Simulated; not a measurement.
Hf₂S: several calculations on one system

Part 1: Relaxation

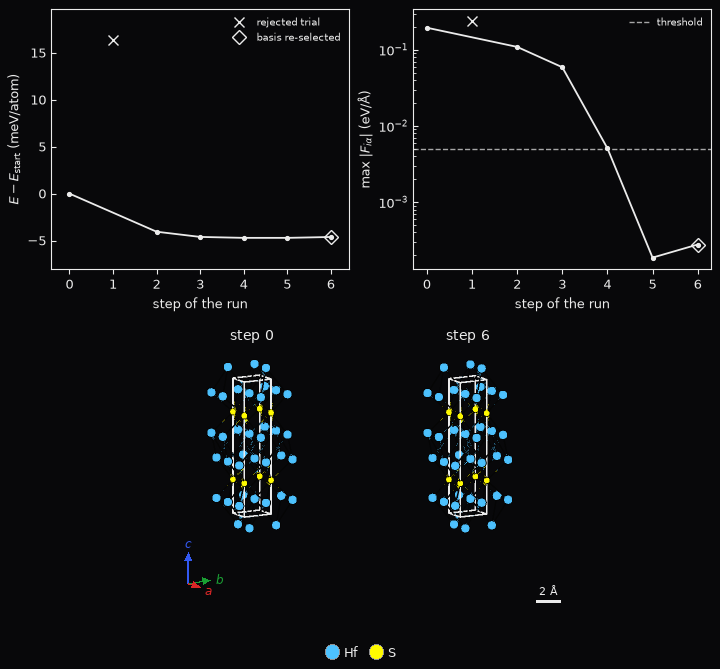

First and last geometry of a relaxation of solid Hf2S (set up in P6_3/mmc), with the history of the run. The picture is a ball-and-stick view of the cell of the calculation, seen slightly off an axis.

All numbers below come from DFT PBEsol, scalar-relativistic, plane waves, PAW.

Input
```yaml
crystal:
  lattice:
    - [3.3742737662, 0.0, 0.0]
    - [-1.6871368831, 2.9222068008, 0.0]
    - [0.0, 0.0, 11.71740703]
  atoms:
    - { symbol: Hf, position: [0.66666667, 0.33333333, 0.89981164] }
    - { symbol: Hf, position: [0.33333333, 0.66666667, 0.39981164] }
    - { symbol: Hf, position: [0.66666667, 0.33333333, 0.60018836] }
    - { symbol: Hf, position: [0.33333333, 0.66666667, 0.10018836] }
    - { symbol: S, position: [0.0, 0.0, 0.75] }
    - { symbol: S, position: [0.0, 0.0, 0.25] }
basis:
  ecutwfc: 420
kpoints:
  mp_grid: { grid: [12, 12, 4] }
hamiltonian:
  xc: pbesol
scf:
  occupations: { method: gaussian, width: 0.1 }
output:
  forces: true
  stress: true
  eigenvalues: true
relax:
  adjacent_minimum: "off"
  f_tol: 0.005
  max_steps: 80
  cell: { stress_tol: 0.05 }
```

Run as
```bash
dft run input.yaml --threads 1 --pin off --max-ram 2560MiB --backend cpu --events-out ev --progress --plain --runs-dir out
```

What do the curves and the structures tell?

It converged. The energy falls by 4.6 meV per atom in 4 accepted moves (6 points after the start). The largest force component goes from 0.2 to 0.00028 eV/Å. Pressure: −2.84 GPa at the start and 0.00 GPa at the end. The line search rejected the trial step at point 1 of the run, counted from 0. At 1 point the geometry stayed and the basis and grid were re-selected for the new cell (energy shift of 0.1 meV per atom at most each time). The largest moves relative to the cell, 0.014 Å, are those of Hf1, Hf2, Hf3 and Hf4. Hf3 goes along +c. S stays in place. The volume changes by −2.1 %, with a = b 3.374 → 3.347 Å (−0.8 %), c 11.717 → 11.664 Å (−0.5 %). Near-neighbour distances that change, for instance: Hf1–Hf3 3.511 → 3.467 Å, Hf1–Hf1 3.374 → 3.347 Å, Hf1–S5 2.622 → 2.596 Å. The space group stays P6_3/mmc (No. 194). Cost: 3.1 min on 1 thread of Intel(R) Xeon(R) Processor @ 2.70GHz, with other jobs on the host, peak memory 0.65 GiB.

Part 2: Relaxation

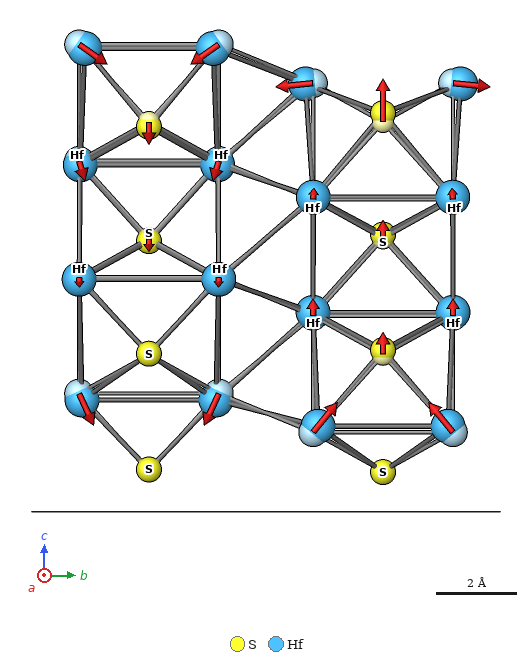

This is a relaxation of a slab of composition Hf₂S (cut from the P6_3/mmc phase). The starting structure is drawn faded, the final one solid; red arrows show the displacements, 5 times their true length.

A ball-and-stick model of the 2 × 1 repeat of the cell, outlined in the plane, without the vacuum, seen along the a axis.

Case: (1 0 0) slab, atoms relaxed. The slab is the (1 0 0) face of Hf2S.

All numbers below come from DFT PBE, scalar-relativistic, plane waves, PAW.

Input file:
```yaml
crystal:
  lattice:
    - [3.3881782311, 0.0, 0.0]
    - [0.0, 11.805041263, 0.0]
    - [0.0, 0.0, 25.758910876]
  atoms:
    - { symbol: S, position: [0.5, 0.25, 0.2911613785] }
    - { symbol: S, position: [0.5, 0.75, 0.2911613785] }
    - { symbol: Hf, position: [0.0, 0.6006042319, 0.329132037] }
    - { symbol: Hf, position: [0.0, 0.8993957681, 0.329132037] }
    - { symbol: Hf, position: [0.5, 0.1006042319, 0.3671026954] }
    - { symbol: Hf, position: [0.5, 0.3993957681, 0.3671026954] }
    - { symbol: S, position: [0.0, 0.25, 0.4050733539] }
    - { symbol: S, position: [0.0, 0.75, 0.4050733539] }
    - { symbol: Hf, position: [0.5, 0.6006042319, 0.4430440123] }
    - { symbol: Hf, position: [0.5, 0.8993957681, 0.4430440123] }
    - { symbol: Hf, position: [0.0, 0.1006042319, 0.4810146708] }
    - { symbol: Hf, position: [0.0, 0.3993957681, 0.4810146708] }
    - { symbol: S, position: [0.5, 0.25, 0.5189853292] }
    - { symbol: S, position: [0.5, 0.75, 0.5189853292] }
    - { symbol: Hf, position: [0.0, 0.6006042319, 0.5569559877] }
    - { symbol: Hf, position: [0.0, 0.8993957681, 0.5569559877] }
    - { symbol: Hf, position: [0.5, 0.1006042319, 0.5949266461] }
    - { symbol: Hf, position: [0.5, 0.3993957681, 0.5949266461] }
    - { symbol: S, position: [0.0, 0.25, 0.6328973046] }
    - { symbol: S, position: [0.0, 0.75, 0.6328973046] }
    - { symbol: Hf, position: [0.5, 0.6006042319, 0.670867963] }
    - { symbol: Hf, position: [0.5, 0.8993957681, 0.670867963] }
    - { symbol: Hf, position: [0.0, 0.1006042319, 0.7088386215] }
    - { symbol: Hf, position: [0.0, 0.3993957681, 0.7088386215] }
basis:
  ecutwfc: 420
kpoints:
  mp_grid: { grid: [10, 3, 1] }
hamiltonian:
  xc: pbe
scf:
  occupations: { method: gaussian, width: 0.1 }
output:
  forces: true
  eigenvalues: true
relax:
  adjacent_minimum: "off"
  f_tol: 0.02
  max_steps: 60
efield:
  axis: 3
  dipole_correction: true
  ramp_width: 0.04
```

Command:
```bash
dft run input.yaml --threads 2 --pin off --max-ram 5120MiB --backend cpu --events-out ev --progress --plain --runs-dir out
```

Question: Describe the change and its energy.

Answer: Over 6 accepted moves (7 points after the start) the energy falls by 0.743 eV per cell of the calculation. Largest force component: 1.5 eV/Å at the start, 0.0086 eV/Å at the end. The line search rejected the trial step at point 4 of the run, counted from 0. S20 moves most relative to the layer's centre: 0.22 Å along the normal (+c). By element the largest moves are S 0.22 Å, Hf 0.20 Å. The lattice vectors keep their values. Among the contacts that change: Hf23–Hf24 3.527 → 3.237 Å, Hf3–Hf4 3.527 → 3.277 Å, Hf5–Hf10 3.077 → 3.300 Å, S1–Hf5 2.634 → 2.433 Å. Among the angles between lasting bonds that change: Hf21–S20–Hf22 136.4° → 148.2°, Hf21–S20–Hf22 84.1° → 93.3°, Hf5–S7–Hf6 136.4° → 128.0°. The run took 42 min on 2 threads of Intel(R) Xeon(R) Processor @ 2.70GHz (shared host), peak memory 4 GiB.

Part 3: A change

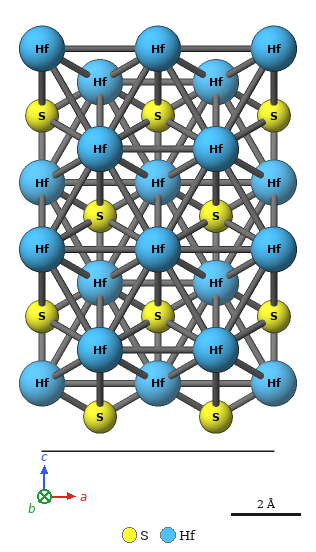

This is a (1 0 0) slab of Hf₂S as cut from the relaxed bulk. A ball-and-stick model of the 2 × 1 repeat of the cell, outlined in the plane, without the vacuum, seen along the b axis.

The calculation used DFT PBE, scalar-relativistic, plane waves, PAW. (plane-wave cutoff 420 eV; occupations gaussian; smearing width 0.1 eV; no spin polarisation) The k-mesh is chosen for each cell (10×3×12, 10×3×1).

Now this is done to it. The atoms of the slab are relaxed at the bulk's in-plane cell.

Input file:

The input is the one shown above.

> Predict the response.

The surface energy (mean of the two faces) falls from 2.16 to 2.01 J/m². The top spacing, between the Hf2 and Hf2 planes, goes from 0.98 to 0.89 Å (−8.5 %), the bottom one (S2 to Hf2) from 0.98 to 1.12 Å (+14.9 %). The work function of the top face goes from 3.87 to 3.77 eV. The lattice vectors keep their values. S20 moves most relative to the layer's centre: 0.22 Å along the normal (+c). By element the largest moves are S 0.22 Å, Hf 0.20 Å. Among the bonded contacts that change: Hf–Hf 3.527 → 3.237 to 3.912 Å, Hf–Hf 3.077 → 3.012 to 3.300 Å, Hf–S 2.634 → 2.433 to 2.752 Å, Hf–Hf 3.388 → 3.326 to 3.485 Å.

The changed structure in the same view:

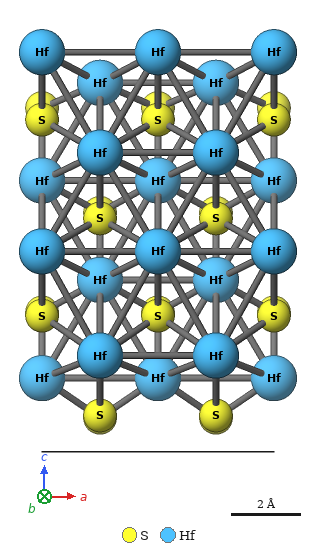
